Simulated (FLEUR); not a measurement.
# A series of single points on TaS$_{2}$

System: TaS$_{2}$ (P-3m1, 3 atoms in the cell).
Method: Kohn-Sham DFT of a periodic cell, PBEsol, all-electron, no spin polarisation (FLEUR MaX-R8.1 (later development tree)).

The 7 runs differ only in the geometry, by an even scaling of the cell at fixed fractional positions. The structure derives from an entry of the Crystallography Open Database.

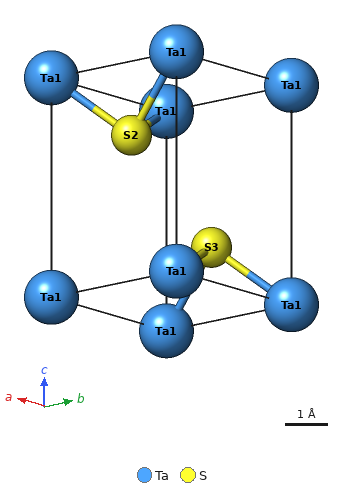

Figure 1. The structure of run 4 (ball-and-stick view of the cell of the calculation, seen at an oblique angle; atoms are numbered from 1 in the order of the input). An atom can appear more than once, as a periodic image.

**Input of run 4**
```
<?xml version="1.0" encoding="UTF-8" standalone="no"?>
<fleurInput fleurInputVersion="0.39">
   <comment>
      TaS2                                                                                                
   </comment>
   <calculationSetup>
      <cutoffs Kmax="5.7" Gmax="17.7" GmaxXC="17.7" numbands="0"/>
      <scfLoop itmax="60" minDistance="0.00001" maxIterBroyd="15" imix="Anderson" alpha="0.05" precondParam="0.0" spinf="2.0" sdNocoIR="T"/>
      <coreElectrons ctail="T" frcor="F" kcrel="0" coretail_lmax="0"/>
      <xcFunctional name="PBEs" relativisticCorrections="F"/>
      <magnetism jspins="1"/>
      <soc l_soc="F" theta="0.0" phi="0.0" spav="F"/>
      <expertModes spex="0" secvar="F"/>
      <geometryOptimization l_f="F" forcealpha="1.0" forcemix="BFGS" epsdisp="0.00001" epsforce="0.00001"/>
      <ldaU l_linMix="F" mixParam="0.05" spinf="1.0"/>
   </calculationSetup>
   <cell>
      <bzIntegration valenceElectrons="39.0" mode="hist" fermiSmearingEnergy="0.00183747">
         <kPointListSelection listName="default-1"/>
         <!-- k-points included here -->
         <xi:include xmlns:xi="http://www.w3.org/2001/XInclude" href="kpts.xml"> </xi:include>
      </bzIntegration>
      <!-- symmetry operations included here -->
      <xi:include xmlns:xi="http://www.w3.org/2001/XInclude" href="sym.xml"> </xi:include>
      <bulkLattice scale="1.0">
         <bravaisMatrix>
            <row-1>    6.3305825174099999     0.0000000000000000     0.0000000000000000</row-1>
            <row-2>   -3.1652912587049999     5.4824452808725237     0.0000000000000000</row-2>
            <row-3>    0.0000000000000000     0.0000000000000000    11.0737950901560005</row-3>
         </bravaisMatrix>
      </bulkLattice>
   </cell>
   <atomSpecies>
      <species name="Tantalum (Ta)" element="Ta" atomicNumber="73">
         <mtSphere radius="2.37" gridPoints="819" logIncrement="0.016"/>
         <atomicCutoffs lmax="10" lnonsphr="10"/>
         <electronConfig flipSpins="F">
            <coreConfig>(1s1/2) (2s1/2) (2p1/2) (2p3/2) (3s1/2) (3p1/2) (3p3/2) (4s1/2) (3d3/2) (3d5/2) (4p1/2) (4p3/2) (4d3/2) (4d5/2)</coreConfig>
            <valenceConfig>(5s1/2) (5p1/2) (5p3/2) (6s1/2) (4f5/2) (4f7/2) (5d3/2) (5d5/2)</valenceConfig>
            <stateOccupation state="(5d3/2)" spinUp="0.600000" spinDown="0.600000"/>
            <stateOccupation state="(5d5/2)" spinUp="0.900000" spinDown="0.900000"/>
         </electronConfig>
         <energyParameters s="6" p="6" d="5" f="4"/>
         <lo type="SCLO" l="0" n="5" eDeriv="0"/>
         <lo type="SCLO" l="1" n="5" eDeriv="0"/>
         <lo type="SCLO" l="2" n="5" eDeriv="2"/>
         <lo type="SCLO" l="3" n="4" eDeriv="2"/>
      </species>
      <species name="Sulfur (S)" element="S" atomicNumber="16">
         <mtSphere radius="1.72" gridPoints="585" logIncrement="0.02"/>
         <atomicCutoffs lmax="8" lnonsphr="8"/>
         <electronConfig flipSpins="F">
            <coreConfig>(1s1/2) (2s1/2) (2p1/2) (2p3/2)</coreConfig>
            <valenceConfig>(3s1/2) (3p1/2) (3p3/2)</valenceConfig>
            <stateOccupation state="(3p1/2)" spinUp="0.666667" spinDown="0.666667"/>
            <stateOccupation state="(3p3/2)" spinUp="1.333333" spinDown="1.333333"/>
         </electronConfig>
         <energyParameters s="3" p="3" d="3" f="4"/>
         <lo type="SCLO" l="0" n="3" eDeriv="2"/>
         <lo type="SCLO" l="1" n="3" eDeriv="2"/>
         <lo type="SCLO" l="2" n="3" eDeriv="2"/>
         <lo type="SCLO" l="3" n="4" eDeriv="2"/>
      </species>
   </atomSpecies>
   <atomGroups>
      <atomGroup species="Tantalum (Ta)">
         <relPos label="                   1">.0000000000 .0000000000 .0000000000</relPos>
         <force calculate="T" relaxXYZ="TTT"/>
      </atomGroup>
      <atomGroup species="Sulfur (S)">
         <relPos label="                   2">-1.000/3.000 1.000/3.000 -1.000/4.000</relPos>
         <relPos label="                   3">1.000/3.000 -1.000/3.000 1.000/4.000</relPos>
         <force calculate="T" relaxXYZ="TTT"/>
      </atomGroup>
   </atomGroups>
   <output dos="F" band="F" slice="F">
      <checks vchk="F" cdinf="F"/>
      <bandDOS minEnergy="-.5*Htr" maxEnergy="0.5*Htr" sigma="0.015" storeEVData="T"/>
      <vacuumDOS vacdos="F" integ="F" star="F" nstars="0" locx1="0.0" locy1="0.0" locx2="0.0" locy2="0.0" nstm="0" tworkf="0.0"/>
      <unfoldingBand unfoldBand="F" supercellX="1" supercellY="1" supercellZ="1"/>
      <plotting iplot="0" polar="F">
         <plot TwoD="T" vec1="  1.0  0.0  0.0" vec2="  0.0  1.0  0.0" vec3="  0.0  0.0  1.0" zero="  0.0  0.0  0.0" file="plot"/>
      </plotting>
      <chargeDensitySlicing numkpt="0" minEigenval="0.0" maxEigenval="0.0" nnne="0" pallst="F"/>
      <specialOutput eonly="F"/>
      <moessbauerParams electricFieldGradient="T" isomerShift="T" coreHyperfine="T" valenceHyperfine="T"/>
      <magneticCircularDichroism mcd="F" energyLo="-10.0" energyUp="0.0"/>
   </output>
  <!-- We include the file relax.xml here to enable relaxations (see documentation) -->
  <xi:include xmlns:xi="http://www.w3.org/2001/XInclude" href="relax.xml"> <xi:fallback/> </xi:include>
</fleurInput>
```

Command:
```bash
inpgen -f crystal.txt -profile fastHighL; mpirun -n 4 fleur_MPI -pe_per_kpt 1
```

Run 3 has the same physical settings and fractional positions; its lattice vectors (Å) are:
```
   3.327516    0.000000    0.000000
  -1.663758    2.881713    0.000000
   0.000000    0.000000    5.820670
```

**Results, with one run withheld**

| run | volume per atom (Å³) | free energy per atom, from the lowest run given (meV) |
| --- | --- | --- |
| 1 | 17.845 | 74.51 |
| 2 | 18.225 | 43.89 |
| 3 | 18.605 | ? |
| 4 | 18.984 | 7.76 |
| 5 | 19.364 | 0.68 |
| 6 | 19.744 | 0.00 |
| 7 | 20.123 | 5.12 |

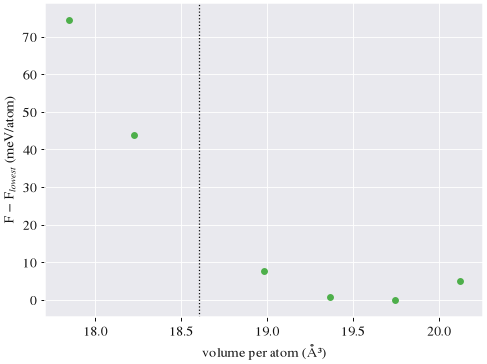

Figure 2. Free energy per atom of the runs given; the dotted line marks run 3.

Fit the runs given and predict run 3.

A cubic polynomial in V^(−2/3) (the Birch–Murnaghan form), fitted to the 6 runs given, misses them by at most 0.01 meV per atom. With x = V^(−2/3) − 0.14035 Å⁻², it reads F = 6.8371 + 5283.1 x + 9.5657e+05 x² + 2.0633e+05 x³ (meV per atom). At run 3 it gives 21.90 meV per atom, and the run itself gives 21.91. The fit has its minimum at 19.595 Å³ per atom, where V d²F/dV² gives 131 GPa. Cell shape and fractional positions are held, so this is the stiffness under even scaling; the relaxed bulk modulus wasn't computed and can be far lower in a crystal of layers, chains or molecules like this one.

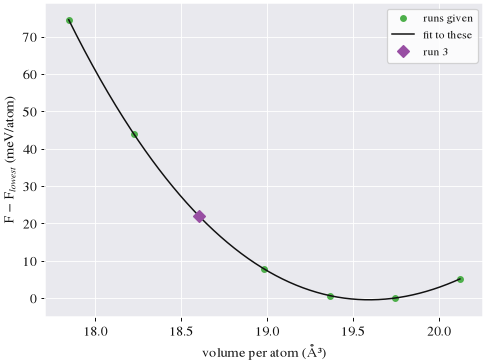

Figure 3. The fit and the withheld run.

**Output (run 3)**
```
Welcome to FLEUR        (www.flapw.de)
      MaX-Release 8.1          (www.max-centre.eu)

 ========== k-point set info ==========
 Selected k-point list: default-1
 k-point list type: mesh
 9 x 9 x 5
 Number of k points: 50

 ------------Calculation Setup---------------------------
 Number of MPI-tasks      :            4
 Number of PE/node        :            4
 Number of OMP-threads    :            1
 Using exactly            1  PE per kpt
 k-points in parallel     :            4
 pe's per k-point         :            1
 No of k-point loops      :           12
 Info/Warning             : your k-point parallelism is not fully load-balanced
 Using exactly            1  PE per kpt
 Using exactly            1  PE per kpt
 Using exactly            1  PE per kpt
 Eigenvalue solver        :       lapack
 Number of basis functions:         1280
 Approximate size of matrices (H+S) per k-point:         0.024 GB
 --------------------------------------------------------

 Iteration:     1   Distance:      10.34944792 me/bohr^3

 Iteration:     2   Distance:       9.29438201 me/bohr^3

 Iteration:     3   Distance:       4.51548393 me/bohr^3

 Iteration:     4   Distance:       2.38390213 me/bohr^3

 Iteration:     5   Distance:       1.70220862 me/bohr^3

 Iteration:     6   Distance:       1.17980657 me/bohr^3

 Iteration:     7   Distance:       0.79502363 me/bohr^3

 Iteration:     8   Distance:       0.22148627 me/bohr^3

 Iteration:     9   Distance:       0.03782566 me/bohr^3

 Iteration:    10   Distance:       0.01860502 me/bohr^3

 Iteration:    11   Distance:       0.00303759 me/bohr^3

 Iteration:    12   Distance:       0.00320559 me/bohr^3

 Iteration:    13   Distance:       0.00025962 me/bohr^3

 Iteration:    14   Distance:       0.00026668 me/bohr^3

 Iteration:    15   Distance:       0.00004785 me/bohr^3

 Iteration:    16   Distance:       0.00004055 me/bohr^3

 Iteration:    17   Distance:       0.00002204 me/bohr^3

 Iteration:    18   Distance:       0.00001061 me/bohr^3

 Iteration:    19   Distance:       0.00000231 me/bohr^3

 ********************************************************************
 Run finished successfully
 Stop message:
   all done
 ********************************************************************
```

Notes: Spin–orbit coupling is left out, which matters for Ta. The cell holds an odd number of electrons but the run has no spin polarisation, so a band is left half filled.

Wall-clock times with 3 atoms in the input: PBEsol equation of state (6 runs), 1.8 to 2.8 min each; PBEsol single point, 2.1 min. They ran on 4 MPI ranks of Intel Xeon 6975P-C (Granite Rapids). This isn't a like-for-like benchmark. The hosts were shared with other jobs, which can slow a run.
